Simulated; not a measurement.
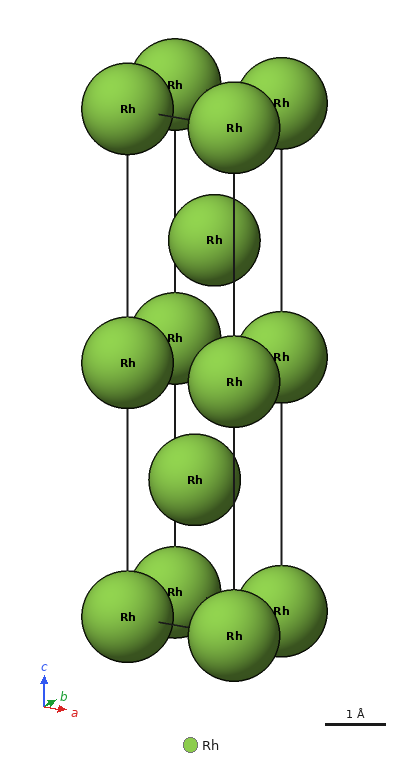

Structure drawing (spheres-only), viewed slightly off an axis. The frame is the conventional unit cell; atoms at its boundary are shown with their periodic copies.

Rh, space group P6_3/mmc (No. 194), a = 2.64 Å, b = 2.64 Å, c = 8.60 Å, α = 90.00°, β = 90.00°, γ = 120.00°.

Electronic-structure method: DFT r2SCAN, scalar-relativistic, plane waves, PAW. Parameters: wavefunction cutoff 500 eV, a 24×24×6 sampling of the Brillouin zone, Gaussian smearing of 0.1 eV, no spin polarisation.

**Classify it as metallic or gapped, with the value.**

No gap: in this calculation bands cross the Fermi level.

**Give the pressure and its sign.**

The computed pressure is 19.9 GPa (compressed: it would expand).

The initial geometry was a structure listed in the Materials Project. Later steps of the study changed the cell or its atoms. It went into a calculation with the program.

At this level of theory the run's own cell isn't at rest (compressed, at 20 GPa), so its distances can differ from those at equilibrium, the more so the softer the solid.

Run time: the r2SCAN single point behind this (4 atoms in its input) needed 88 s on one thread of Intel Xeon at 2.5 GHz (Skylake/Cascade Lake), with a peak memory of 0.78 GiB. The host was shared, so the time is rough. The program was a development build.
